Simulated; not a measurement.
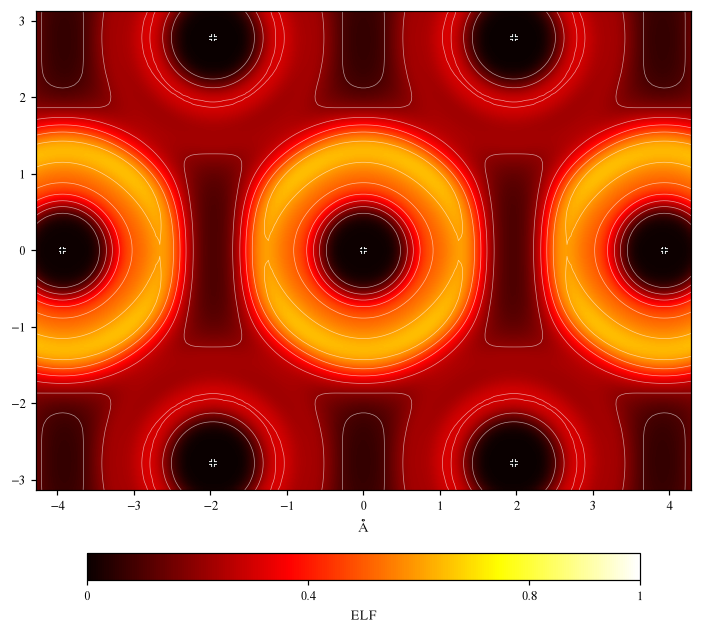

The ELF on a plane through atoms (crosses mark nuclei in the plane).

Theory: Kohn-Sham DFT of a periodic cell, PBEsol, built-in PAW.

Candidates:
A. AgRh, a = 2.78 Å, b = 2.78 Å, c = 4.81 Å, α = 90.00°, β = 90.00°, γ = 120.00°. Space group P-6m2; a cell that goes back to a database of computed crystals (as listed there, or changed since), not necessarily the ambient phase; computed pressure about −11 GPa in this cell.
B. InTe, a = 3.93 Å, b = 3.93 Å, c = 3.93 Å, α = 90.00°, β = 90.00°, γ = 90.00°. Space group Pm-3m; a cell that goes back to a database of computed crystals (as listed there, or changed since), not necessarily the ambient phase; computed pressure about −4 GPa in this cell.
C. AlAu, a = 3.20 Å, b = 3.20 Å, c = 3.20 Å, α = 90.00°, β = 90.00°, γ = 90.00°. Space group Pm-3m; a cell that goes back to a database of computed crystals (as listed there, or changed since), not necessarily the ambient phase; computed pressure about −3 GPa in this cell.

Q: Which system is this?

A: Candidate B: InTe on the (110) plane of the conventional cell, which holds Te and In. In–Te (3.41 Å): the ELF peaks at about 0.65 in the valence shell of Te, 1.3 Å from its nucleus, and drops to about 0.20 between the two atoms.

Run times: 3 timed runs behind this (PBEsol single point; inputs of 2 atoms) needed 1.8 to 5.2 s of wall time each, on 2 threads of Intel Xeon at 2.5 GHz (Skylake/Cascade Lake). Launch command: `dft run input.yaml --threads 2 --pin off --max-ram 5632MiB --backend cpu --events-out ev --progress --plain --runs-dir out`. The hosts were shared with other jobs. The program was a development build.
